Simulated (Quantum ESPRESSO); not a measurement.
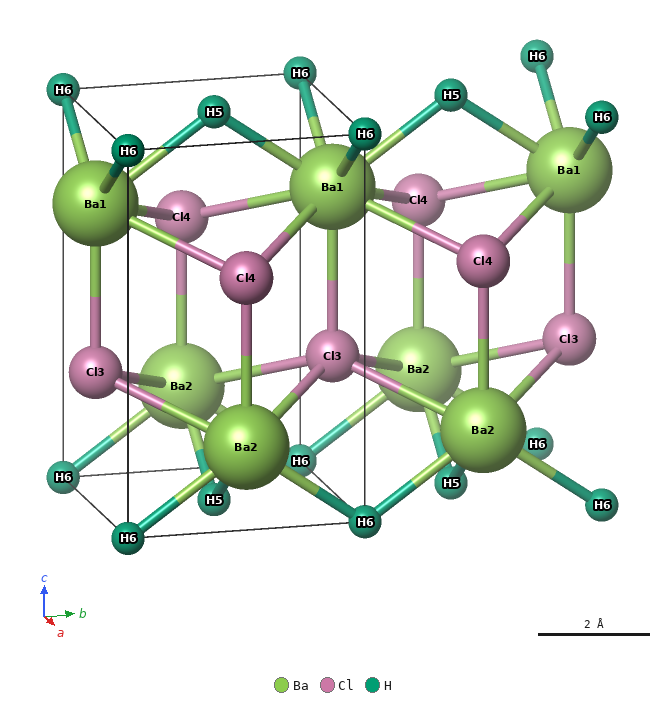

Fig. 1: The input geometry (ball-and-stick view of the cell of the calculation, repeated 1 × 2 × 1, seen slightly off an axis; atoms are numbered from 1 in the order of the input). An atom can appear more than once, as a periodic image.

**Single-point calculation, with input and output: BaHCl (part 1 of 2)**

The run: single-point calculation of BaHCl (P4/nmm, 6 atoms in the cell). Method and program: Kohn-Sham DFT of a periodic cell, LDA, GBRV 1.5 LDA, no spin polarisation (Quantum ESPRESSO 7.5).

The structure derives from an entry of the Crystallography Open Database. The volume is scaled by 1.02.

Log:
```
This program is part of the open-source Quantum ESPRESSO suite
     for quantum simulation of materials; please cite
         "P. Giannozzi et al., J. Phys.:Condens. Matter 21 395502 (2009);
         "P. Giannozzi et al., J. Phys.:Condens. Matter 29 465901 (2017);
         "P. Giannozzi et al., J. Chem. Phys. 152 154105 (2020);
          URL
     in publications or presentations arising from this work. More details at

     Message from routine setup:
     using ibrav=0 with symmetry is DISCOURAGED, use correct ibrav instead

     K-points division:     npool     =       2
     Subspace diagonalization in iterative solution of the eigenvalue problem:
     a serial algorithm will be used

     G-vector sticks info
     --------------------
     sticks:   dense  smooth     PW     G-vecs:    dense   smooth      PW
     Sum        2025    1005    293               111195    39383    6299

     Using Slab Decomposition

     bravais-lattice index     =            0
     lattice parameter (alat)  =       8.3851  a.u.
     unit-cell volume          =     963.2368 (a.u.)^3
     number of atoms/cell      =            6
     number of atomic types    =            3
     number of electrons       =        36.00
     number of Kohn-Sham states=           26
     kinetic-energy cutoff     =      45.0000  Ry
     charge density cutoff     =     360.0000  Ry
     scf convergence threshold =      1.2E-09
     mixing beta               =       0.5000
     number of iterations used =            8  plain     mixing
     Exchange-correlation=  SLA  PZ   NOGX NOGC
                           (   1   1   0   0   0   0   0)

     celldm(1)=   8.385079  celldm(2)=   0.000000  celldm(3)=   0.000000
     celldm(4)=   0.000000  celldm(5)=   0.000000  celldm(6)=   0.000000

     crystal axes: (cart. coord. in units of alat)
               a(1) = (   1.000000   0.000000   0.000000 )
               a(2) = (   0.000000   1.000000   0.000000 )
               a(3) = (   0.000000   0.000000   1.633848 )

     reciprocal axes: (cart. coord. in units 2 pi/alat)
               b(1) = (  1.000000  0.000000  0.000000 )
               b(2) = (  0.000000  1.000000  0.000000 )
               b(3) = (  0.000000  0.000000  0.612052 )

     PseudoPot. # 1 for Ba read from file:
     ba_lda_v1.uspp.F.UPF
     Pseudo is Ultrasoft + core correction, Zval = 10.0
     Generated by new atomic code, or converted to UPF format
     Using radial grid of  907 points,  7 beta functions with:
                l(1) =   0
                l(2) =   0
                l(3) =   1
                l(4) =   1
                l(5) =   2
                l(6) =   2
                l(7) =   3
     Q(r) pseudized with  6 coefficients,  rinner =    1.700   1.700   1.700
                                                       1.700   1.700   1.700
                                                       1.700

     PseudoPot. # 2 for Cl read from file:
     cl_lda_v1.4.uspp.F.UPF
     Pseudo is Ultrasoft + core correction, Zval =  7.0
     Generated by new atomic code, or converted to UPF format
     Using radial grid of  909 points,  6 beta functions with:
                l(1) =   0
                l(2) =   0
                l(3) =   1
                l(4) =   1
                l(5) =   2
                l(6) =   2
     Q(r) pseudized with  8 coefficients,  rinner =    1.300   1.300   1.300
                                                       1.300   1.300

     PseudoPot. # 3 for H  read from file:
     h_lda_v1.4.uspp.F.UPF
     Pseudo is Ultrasoft, Zval =  1.0
     Generated by new atomic code, or converted to UPF format
     Using radial grid of  615 points,  2 beta functions with:
                l(1) =   0
                l(2) =   0
     Q(r) pseudized with  8 coefficients,  rinner =    0.700

     atomic species   valence    mass     pseudopotential
     Ba               10.00   137.32700     Ba( 1.00)
     Cl                7.00    35.45000     Cl( 1.00)
     H                 1.00     1.00800     H ( 1.00)

     16 Sym. Ops., with inversion, found ( 8 have fractional translation)

   Cartesian axes

     site n.     atom                  positions (alat units)
         1        Ba     tau(   1) = (   0.5000000   0.0000000   1.2825703  )
         2        Ba     tau(   2) = (   0.0000000   0.5000000   0.3512772  )
         3        Cl     tau(   3) = (   0.5000000   0.0000000   0.5718466  )
         4        Cl     tau(   4) = (   0.0000000   0.5000000   1.0620009  )
         5        H      tau(   5) = (   0.5000000   0.5000000   0.0000000  )
         6        H      tau(   6) = (   0.0000000   0.0000000   0.0000000  )

     number of k points=    30  Fermi-Dirac smearing, width (Ry)=  0.0037
                       cart. coord. in units 2pi/alat
        k(    1) = (   0.0000000   0.0000000   0.0000000), wk =   0.0138889
        k(    2) = (   0.0000000   0.0000000   0.1530131), wk =   0.0277778
        k(    3) = (   0.0000000   0.0000000  -0.3060261), wk =   0.0138889
        k(    4) = (   0.0000000   0.1666667   0.0000000), wk =   0.0555556
        k(    5) = (   0.0000000   0.1666667   0.1530131), wk =   0.1111111
        k(    6) = (   0.0000000   0.1666667  -0.3060261), wk =   0.0555556
        k(    7) = (   0.0000000   0.3333333   0.0000000), wk =   0.0555556
        k(    8) = (   0.0000000   0.3333333   0.1530131), wk =   0.1111111
        k(    9) = (   0.0000000   0.3333333  -0.3060261), wk =   0.0555556
        k(   10) = (   0.0000000  -0.5000000   0.0000000), wk =   0.0277778
        k(   11) = (   0.0000000  -0.5000000   0.1530131), wk =   0.0555556
        k(   12) = (   0.0000000  -0.5000000  -0.3060261), wk =   0.0277778
        k(   13) = (   0.1666667   0.1666667   0.0000000), wk =   0.0555556
        k(   14) = (   0.1666667   0.1666667   0.1530131), wk =   0.1111111
        k(   15) = (   0.1666667   0.1666667  -0.3060261), wk =   0.0555556
        k(   16) = (   0.1666667   0.3333333   0.0000000), wk =   0.1111111
        k(   17) = (   0.1666667   0.3333333   0.1530131), wk =   0.2222222
        k(   18) = (   0.1666667   0.3333333  -0.3060261), wk =   0.1111111
        k(   19) = (   0.1666667  -0.5000000   0.0000000), wk =   0.0555556
        k(   20) = (   0.1666667  -0.5000000   0.1530131), wk =   0.1111111
        k(   21) = (   0.1666667  -0.5000000  -0.3060261), wk =   0.0555556
        k(   22) = (   0.3333333   0.3333333   0.0000000), wk =   0.0555556
        k(   23) = (   0.3333333   0.3333333   0.1530131), wk =   0.1111111
        k(   24) = (   0.3333333   0.3333333  -0.3060261), wk =   0.0555556
        k(   25) = (   0.3333333  -0.5000000   0.0000000), wk =   0.0555556
        k(   26) = (   0.3333333  -0.5000000   0.1530131), wk =   0.1111111
        k(   27) = (   0.3333333  -0.5000000  -0.3060261), wk =   0.0555556
        k(   28) = (  -0.5000000  -0.5000000   0.0000000), wk =   0.0138889
        k(   29) = (  -0.5000000  -0.5000000   0.1530131), wk =   0.0277778
        k(   30) = (  -0.5000000  -0.5000000  -0.3060261), wk =   0.0138889

     Dense  grid:   111195 G-vectors     FFT dimensions: (  54,  54,  90)

     Smooth grid:    39383 G-vectors     FFT dimensions: (  36,  36,  60)

     Initial potential from superposition of free atoms

     starting charge      35.9745, renormalised to      36.0000

     negative rho (up, down):  2.257E-01 0.000E+00
     Starting wfcs are   36 randomized atomic wfcs

     Self-consistent Calculation

     iteration #  1     ecut=    45.00 Ry     beta= 0.50
     Davidson diagonalization with overlap
     ethr =  1.00E-02,  avg # of iterations =  3.3

     Threshold (ethr) on eigenvalues was too large:
     Diagonalizing with lowered threshold

     Davidson diagonalization with overlap
     ethr =  7.39E-04,  avg # of iterations =  1.8

     negative rho (up, down):  2.192E-01 0.000E+00

     total energy              =    -210.24051912 Ry
     estimated scf accuracy    <       0.26226703 Ry

     iteration #  2     ecut=    45.00 Ry     beta= 0.50
     Davidson diagonalization with overlap
     ethr =  7.29E-04,  avg # of iterations =  2.2

     negative rho (up, down):  2.155E-01 0.000E+00

     total energy              =    -210.27855536 Ry
     estimated scf accuracy    <       0.01731842 Ry

     iteration #  3     ecut=    45.00 Ry     beta= 0.50
     Davidson diagonalization with overlap
     ethr =  4.81E-05,  avg # of iterations =  6.5

     negative rho (up, down):  2.133E-01 0.000E+00

     total energy              =    -210.28187966 Ry
     estimated scf accuracy    <       0.00181143 Ry

     iteration #  4     ecut=    45.00 Ry     beta= 0.50
     Davidson diagonalization with overlap
     ethr =  5.03E-06,  avg # of iterations =  5.2

     negative rho (up, down):  2.119E-01 0.000E+00

     total energy              =    -210.28214534 Ry
     estimated scf accuracy    <       0.00026558 Ry

     iteration #  5     ecut=    45.00 Ry     beta= 0.50
     Davidson diagonalization with overlap
     ethr =  7.38E-07,  avg # of iterations =  1.9

     negative rho (up, down):  2.112E-01 0.000E+00

     total energy              =    -210.28216931 Ry
     estimated scf accuracy    <       0.00002131 Ry

     iteration #  6     ecut=    45.00 Ry     beta= 0.50
     Davidson diagonalization with overlap
     ethr =  5.92E-08,  avg # of iterations =  4.0

     negative rho (up, down):  2.111E-01 0.000E+00

     total energy              =    -210.28217303 Ry
     estimated scf accuracy    <       0.00000089 Ry

     iteration #  7     ecut=    45.00 Ry     beta= 0.50
     Davidson diagonalization with overlap
     ethr =  2.47E-09,  avg # of iterations =  2.2

     negative rho (up, down):  2.111E-01 0.000E+00

     total energy              =    -210.28217324 Ry
     estimated scf accuracy    <       0.00000008 Ry

     iteration #  8     ecut=    45.00 Ry     beta= 0.50
     Davidson diagonalization with overlap
     ethr =  2.20E-10,  avg # of iterations =  2.1

     negative rho (up, down):  2.111E-01 0.000E+00

     total energy              =    -210.28217325 Ry
     estimated scf accuracy    <          4.3E-09 Ry

     iteration #  9     ecut=    45.00 Ry     beta= 0.50
     Davidson diagonalization with overlap
     ethr =  1.20E-11,  avg # of iterations =  3.1

     negative rho (up, down):  2.111E-01 0.000E+00

     total energy              =    -210.28217325 Ry
     estimated scf accuracy    <          2.3E-09 Ry

     iteration # 10     ecut=    45.00 Ry     beta= 0.50
     Davidson diagonalization with overlap
     ethr =  6.36E-12,  avg # of iterations =  2.0

     negative rho (up, down):  2.111E-01 0.000E+00

     End of self-consistent calculation

          k = 0.0000 0.0000 0.0000 (  4893 PWs)   bands (ev):

   -21.1803 -21.1381  -9.4835  -9.1353  -6.4191  -6.2965  -6.2965  -6.2038
    -6.1681  -6.1681   1.9003   2.2905   2.2905   2.6236   2.8565   2.8565
     3.7904   4.4565   8.3439   8.8741   9.3941   9.4856   9.4856   9.8663
    10.3457  11.3769

          k = 0.0000 0.0000 0.1530 (  4861 PWs)   bands (ev):

   -21.1767 -21.1417  -9.4957  -9.1354  -6.4686  -6.2837  -6.2837  -6.1815
    -6.1815  -6.1053   1.8237   2.1936   2.2812   2.2812   2.8657   2.8657
     4.3057   4.4758   7.9779   8.7494   9.6105   9.6105  10.0052  10.1098
    10.4373  10.9900

          k = 0.0000 0.0000-0.3060 (  4902 PWs)   bands (ev):

   -21.1722 -21.1463  -9.5073  -9.1361  -6.4953  -6.2659  -6.2659  -6.1998
    -6.1998  -6.0291   1.7729   1.8820   2.2722   2.2722   2.8744   2.8744
     4.4959   4.6894   7.7452   8.5651   9.7685   9.7685  10.5815  10.6596
    10.6785  10.7135

          k = 0.0000 0.1667 0.0000 (  4892 PWs)   bands (ev):

   -21.1727 -21.1361  -9.4811  -9.1881  -6.5093  -6.3184  -6.2745  -6.1962
    -6.1627  -6.0858   1.9935   2.0402   2.2586   2.4691   2.7237   2.7578
     4.0837   4.5030   8.6969   8.7858   9.0046   9.2919   9.8324  10.4026
    10.5899  10.9974

          k = 0.0000 0.1667 0.1530 (  4907 PWs)   bands (ev):
```

Time and hardware: the LDA single point behind this (6 atoms in its input) took 32 s of wall time on 2 MPI ranks of Intel Xeon 6975P-C (Granite Rapids). Launch command: `OMP_NUM_THREADS=1 mpirun -n 2 pw.x -nk 2 -in pw.in > pw.out`. The host was shared, so the time is rough.
